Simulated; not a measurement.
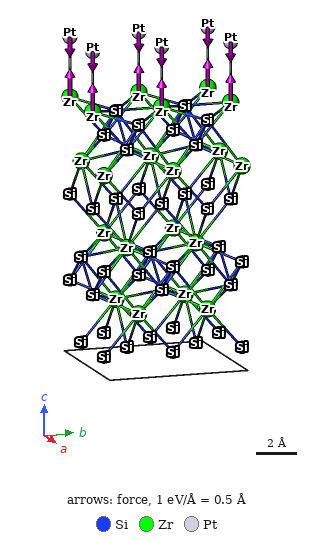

Starting geometry of a slab of composition Zr4Si8Pt (cut from the Cmcm phase) with the computed forces as purple arrows. The picture is a ball-and-stick view of the 2 × 2 repeat of the cell, outlined in the plane, without the vacuum, seen slightly off an axis.

Case: Pt put at a top Zr site. The slab is the (0 1 0) face of ZrSi2 with Pt on it. 6 atoms are held fixed.

The calculation used DFT PBEsol, scalar-relativistic, plane waves, PAW. Settings: plane-wave cutoff 420 eV; k-point mesh 8 × 8 × 1; occupations gaussian; smearing width 0.1 eV; no spin polarisation; dipole correction; atoms relaxed in a fixed cell; force threshold 0.03 eV/Å; at most 70 steps.

Question: Is this structure relaxed? If not, where do the atoms go?

Answer: It isn't relaxed: the largest force vector, on a Zr atom, is 3.02 eV/Å. The final displacements follow the starting forces only in part (cosine between the two patterns 0.83). The atom that moves furthest is the Pt atom (0.57 Å along the normal (−c)). By element the largest moves are Pt 0.57 Å, Zr 0.21 Å, Si 0.15 Å. The cell doesn't change. Some distances before and after: Pt–Zr 3.120 → 2.350 Å, Si–Zr 2.787 → 2.995 Å, Zr–Zr 3.446 → 3.624 Å, Si–Zr 3.090 → 2.970 Å. After 5 geometry steps the energy has fallen by 1.650 eV per cell of the calculation. The largest force component left free by the constraints goes from 3 to 0.0083 eV/Å. The run took 3.5 min on 1 thread of Intel(R) Xeon(R) 6975P-C (Granite Rapids), on a shared host, peak memory 0.89 GiB.

Limits of the set-up: the periodic images lie only 3.7 Å apart, so the values are limited by the cell's size.
